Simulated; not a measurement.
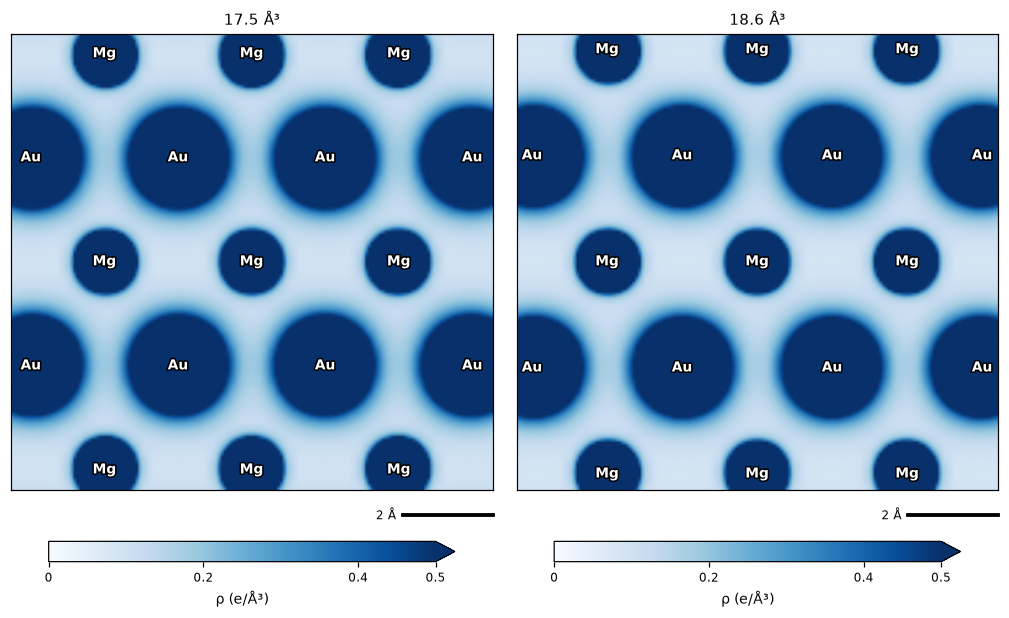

MgAu. The valence electron density of cells scaled evenly to different volumes (given per atom above each panel), on the (011) plane of each (indices in the axes of the cell below), at one length scale and on one colour scale.

Computed without spin polarisation.

Computed with an electronic-structure code, DFT r2SCAN, scalar-relativistic, plane waves, PAW.

The largest cell:

```yaml
crystal:
  lattice:
    - [3.33571, 0.00000, 0.00000]
    - [0.00000, 3.33571, 0.00000]
    - [0.00000, 0.00000, 3.33571]
  atoms:
    - { symbol: Mg, position: [0.50000, 0.50000, 0.50000] }
    - { symbol: Au, position: [0.00000, 0.00000, 0.00000] }
```

| volume (Å³/atom) | Mg–Au contact in the plane (Å) | ρ at its midpoint (e/Å³) | pressure (GPa) | 
| --- | --- | --- | --- |
| 17.51 | 2.833 | 0.227 | 0.0 | 
| 18.03 | 2.861 | ? | ? | 
| 18.56 | 2.889 | 0.207 | −4.7 | 

**What values belong in the row with question marks?**

Over the known rows ln ρ falls by 1.65 per Å of Mg–Au distance (the line through the two), which gives 0.217 e/Å³ at 2.861 Å; the calculation gives 0.217 e/Å³. For the pressure, a straight line in volume between the neighbouring rows gives −2.3 GPa; the calculation gives −2.6.

Run times: 3 timed runs behind this (r2SCAN single point; inputs of 2 atoms) needed 12 to 26 s of wall time each, on one thread of Arm Neoverse V2. Launch command: `dft run input.yaml --threads 1 --pin off --max-ram 2560MiB --backend cpu --events-out ev --progress --plain --runs-dir out`. The hosts were shared, so the times are rough. The program was a development build.
